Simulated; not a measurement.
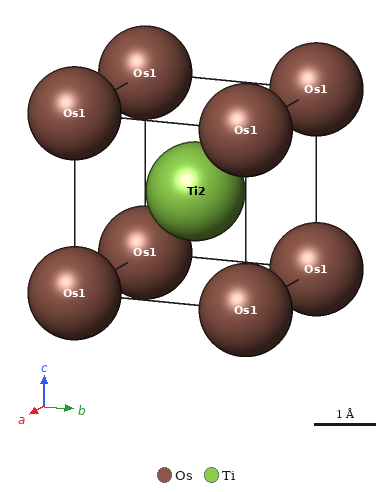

Fig. 1: The structure (spheres-only view of the cell of the calculation, seen slightly off an axis; atoms are numbered from 1 in the order of the input).

**Two runs on TiOs**

System: TiOs (2 atoms in the cell).
Method of run A: DFT with PBE, PAW plane waves, no spin polarisation.

The structure derives from an entry of the Crystallography Open Database. Text and figures count atoms from 1; the logs count them from 0 in places.

Input, run A:
```yaml
crystal:
  lattice:
    - [3.068952, 0.0, 0.0]
    - [0.0, 3.068952, 0.0]
    - [0.0, 0.0, 3.068952]
  atoms:
    - { symbol: Os, position: [0.0, 0.0, 0.0] }
    - { symbol: Ti, position: [0.5, 0.5, 0.5] }
  symmetry: { tolerance: 0.0003 }
kpoints:
  mp_grid: { grid: [6, 6, 6], shift: [0, 0, 0] }
magnetization:
  spin_polarized: false
scf:
  occupations: { method: fermi_dirac }
hamiltonian:
  pseudopotentials: { kind: paw }
  xc: pbe
basis:
  ecutwfc: 420
output:
  forces: true
  stress: true
  eigenvalues: true
  write_density: true
  write_potential: true
  elf: true
  volumetric_format: npy
```

Command:
```bash
dft run input.yaml --threads 1 --pin off --max-ram 2560MiB --backend cpu --events-out ev --progress --plain --runs-dir out
```

Hardware: 1 thread of Arm Neoverse V2, 24 GiB of memory available, shared host.

Output, shortened to warnings, some set-up lines, iterations and results (run A):
```
Basis set: ecut = 420 eV, 587 PW (Γ), exchange–correlation on 48×48×48 points (8 copies of the dense FFT grid, shifted against one another)
Symmetry: 48 space group operations
k-points: 20 of 216
Initial density: superposition of atomic densities (neutral atoms: chi_scale 0, normalization atom), corrected by the library's trained network
[...]
SCF iter   1: F=—  HF=-13885.596477 eV  |F-HF|=—  |Δ(HF+E_count)|=         —  Δρ=3.33e-3  dr2=2.09e-3  ethr=1.77e-3  ⟨swp⟩=4.2  Hψ=1396  notcnv=0
SCF iter   2: F=—  HF=-13885.596810 eV  |F-HF|=—  |Δ(HF+E_count)|=   3.33e-4  Δρ=1.59e-3  dr2=3.80e-4  ethr=7.47e-6  ⟨swp⟩=1.7  Hψ=573  notcnv=0
SCF iter   3: F=—  HF=-13885.596869 eV  |F-HF|=—  |Δ(HF+E_count)|=   5.83e-5  Δρ=1.14e-4  dr2=1.53e-6  ethr=1.36e-6  ⟨swp⟩=1.9  Hψ=394  notcnv=0
SCF iter   4: F=—  HF=-13885.596867 eV  |F-HF|=—  |Δ(HF+E_count)|=   1.25e-6  Δρ=3.67e-5  dr2=1.67e-7  ethr=5.46e-9  ⟨swp⟩=2.1  Hψ=606  notcnv=0
SCF iter   5: F=-13885.596867 eV  HF=-13885.596867 eV  |F-HF|=2.45e-9  |Δ(HF+E_count)|=   1.80e-8  Δρ=8.14e-6  dr2=5.40e-9  ethr=5.95e-10  ⟨swp⟩=3.0  Hψ=685  notcnv=0
SCF iter   6: F=-13885.596867 eV  HF=-13885.596867 eV  |F-HF|=6.18e-11  |Δ(HF+E_count)|=   3.54e-9  Δρ=1.11e-6  dr2=1.01e-10  ethr=1.93e-11  ⟨swp⟩=4.0  Hψ=1762  notcnv=0
SCF 1 converged in 6 iterations: F = -13885.596867 eV  dr2 = 1.01e-10
SCF converged after 6 iterations
Free energy (F): -13885.596867 eV
Harris-Foulkes:  -13885.596867 eV  (|F-HF|=6.18e-11)
Internal energy: -13885.581057 eV  (E = F + TS)
E sigma→0 (E₀):  -13885.588962 eV
Entropy (-TS):   -0.015810 eV (-7.905 meV/atom)
Fermi energy:    20.731539 eV
--- Per-component energies (eV) ---
  E_band       = -218.055369
  E_kinetic    = 837.490232
  E_local      = -1563.150891  (includes V_loc(G=0)·N_el)
  E_nonlocal   = 4.195176
  E_hartree    = 645.671166
  E_xc         = -365.942785
  E_vxc        = -408.363649  (∫ρ·V_xc dr)
  E_paw        = -10058.859949  (= ΣΔE_a)
  E_vpaw       = -379.568859  (= ΣTr[D̂ρ^β])
  E_aug_tail   = 0.000036  (compensation charges beyond the density's cutoff)
  E_ewald      = -3384.984043
  E_smearing   = -0.015810  (= −TS)
  E_closure    = 0.000000  (closes the sum)
  Σ components = -13885.596867   (vs F -13885.596867, Δ=0.00e0)
--- Forces (eV/Å), atoms counted from 1 ---
  atom   1  Os    -0.00000000     0.00000000    -0.00000000
  atom   2  Ti     0.00000000     0.00000000     0.00000000
  max |Σ_I F_I| component: 3.22e-29 eV/Å
--- Stress (GPa, compression-positive) ---
        6.442740      -0.000000       0.000000
       -0.000000       6.442740       0.000000
        0.000000       0.000000       6.442740
  P = ⅓ Tr σ = 6.4427 GPa (64.427 kbar)
```

The input of run B differs as follows (lines with − go, lines with + come):
```diff
+  hubbard: { sites: [{ species: Ti, l: d, u_eff: 2.0 }], double_counting: fll }
-  write_density: true
-  write_potential: true
-  elf: true
-  volumetric_format: npy
```

How does run B compare with run A?

The total energies belong to different models, so their difference says nothing on which is more stable or more accurate. The pressure goes from 6.44 to 8.95 GPa. The SCF takes 9 iterations against 6. The two runs start from different initial densities, which also moves the count.

Output, shortened to warnings, some set-up lines, iterations and results (run B):
```
Basis set: ecut = 420 eV, 587 PW (Γ), exchange–correlation on 48×48×48 points (8 copies of the dense FFT grid, shifted against one another)
Symmetry: 48 space group operations
k-points: 20 of 216
Initial density: superposition of atomic densities (chi_scale 0.1, normalization cell, long waves kept (reshape's long-wave potential 0.00 eV rms))
[...]
SCF iter   1: F=—  HF=-13884.175172 eV  |F-HF|=—  |Δ(HF+E_count)|=         —  Δρ=1.02e-1  dr2=3.93e0  ethr=3.10e-3  ⟨swp⟩=3.9  Hψ=1398  notcnv=0
SCF iter   2: F=—  HF=-13885.749908 eV  |F-HF|=—  |Δ(HF+E_count)|=    1.57e0  Δρ=1.66e-1  dr2=1.43e1  ethr=3.10e-3  ⟨swp⟩=2.7  Hψ=906  notcnv=0  recentre
SCF iter   3: F=—  HF=-13883.607552 eV  |F-HF|=—  |Δ(HF+E_count)|=    2.14e0  Δρ=4.33e-2  dr2=4.65e-1  ethr=3.10e-3  ⟨swp⟩=2.4  Hψ=855  notcnv=0
SCF iter   4: F=—  HF=-13883.565866 eV  |F-HF|=—  |Δ(HF+E_count)|=   4.17e-2  Δρ=1.18e-2  dr2=3.38e-2  ethr=1.66e-3  ⟨swp⟩=2.2  Hψ=705  notcnv=0
SCF iter   5: F=—  HF=-13883.575562 eV  |F-HF|=—  |Δ(HF+E_count)|=   9.70e-3  Δρ=1.33e-2  dr2=6.50e-2  ethr=1.21e-4  ⟨swp⟩=2.0  Hψ=700  notcnv=0
SCF iter   6: F=—  HF=-13883.563027 eV  |F-HF|=—  |Δ(HF+E_count)|=   1.25e-2  Δρ=2.79e-4  dr2=1.63e-5  ethr=1.21e-4  ⟨swp⟩=2.4  Hψ=638  notcnv=0
SCF iter   7: F=—  HF=-13883.563065 eV  |F-HF|=—  |Δ(HF+E_count)|=   3.84e-5  Δρ=2.67e-4  dr2=3.06e-5  ethr=5.83e-8  ⟨swp⟩=2.0  Hψ=575  notcnv=0
SCF iter   8: F=—  HF=-13883.563061 eV  |F-HF|=—  |Δ(HF+E_count)|=   3.93e-6  Δρ=5.48e-5  dr2=1.19e-6  ethr=5.83e-8  ⟨swp⟩=2.0  Hψ=418  notcnv=0
SCF iter   9: F=-13883.563061 eV  HF=-13883.563061 eV  |F-HF|=4.17e-9  |Δ(HF+E_count)|=   2.14e-7  Δρ=3.65e-6  dr2=5.18e-9  ethr=3.57e-10  ⟨swp⟩=2.8  Hψ=1191  notcnv=0
SCF 1 converged in 9 iterations: F = -13883.563061 eV  dr2 = 5.18e-9
SCF converged after 9 iterations
Free energy (F): -13883.563061 eV
Harris-Foulkes:  -13883.563061 eV  (|F-HF|=4.17e-9)
Internal energy: -13883.550902 eV  (E = F + TS)
E sigma→0 (E₀):  -13883.556982 eV
Entropy (-TS):   -0.012160 eV (-6.080 meV/atom)
Fermi energy:    20.941628 eV
--- Per-component energies (eV) ---
  E_band       = -217.579776
  E_kinetic    = 837.474761
  E_local      = -1561.814208  (includes V_loc(G=0)·N_el)
  E_nonlocal   = 3.582003
  E_hartree    = 644.809169
  E_xc         = -366.111271
  E_vxc        = -408.578804  (∫ρ·V_xc dr)
  E_hubbard    = 2.010750  (on-site DFT+U / exact-exchange correction)
  E_vhub       = 1.159274  (the Hubbard potential's part of the band-sum identity)
  E_paw        = -10058.518098  (= ΣΔE_a)
  E_vpaw       = -379.022475  (= ΣTr[D̂ρ^β])
  E_aug_tail   = 0.000036  (compensation charges beyond the density's cutoff)
  E_ewald      = -3384.984043
  E_smearing   = -0.012160  (= −TS)
  E_closure    = -0.000000  (closes the sum)
  Σ components = -13883.563061   (vs F -13883.563061, Δ=0.00e0)
--- Forces (eV/Å), atoms counted from 1 ---
  atom   1  Os    -0.00000000     0.00000000    -0.00000000
  atom   2  Ti     0.00000000     0.00000000     0.00000000
  max |Σ_I F_I| component: 3.68e-29 eV/Å
--- Stress (GPa, compression-positive) ---
        8.954661      -0.000000       0.000000
       -0.000000       8.954661       0.000000
        0.000000       0.000000       8.954661
  P = ⅓ Tr σ = 8.9547 GPa (89.547 kbar)
Occupation matrices written to [file]
```

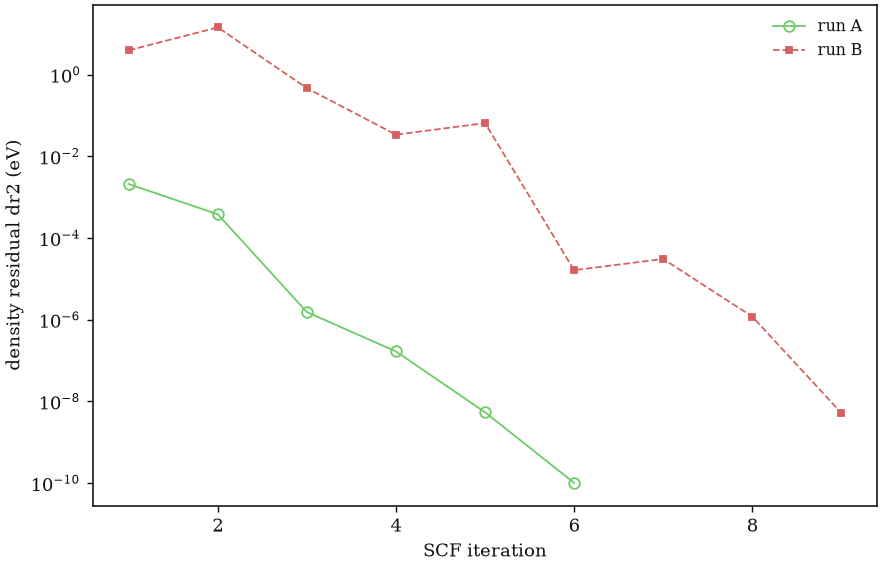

Fig. 2: Convergence of the two runs: density residual dr2 against the SCF iteration. Run A takes 6 iterations in all, and run B takes 9.

The two runs side by side:

```csv
quantity,run A,run B
outcome,converged,converged
free energy per atom (eV),−6942.7984,−6941.7815
"energy per atom, smearing taken to zero (eV)",−6942.7945,−6941.7785
pressure (GPa),6.44,8.95
largest force (eV/Å),0.000,0.000
SCF iterations,6,9
irreducible k-points,20,20
plane waves at Γ,587,587
wall time (shared host),1.1 s,2.1 s
```

For both runs: Spin–orbit coupling is left out, which matters for Os. For run A: The cell is under a pressure of 6.4 GPa at this level, so it is not at its equilibrium volume. For run B: The cell is under a pressure of 9.0 GPa at this level, so it is not at its equilibrium volume.
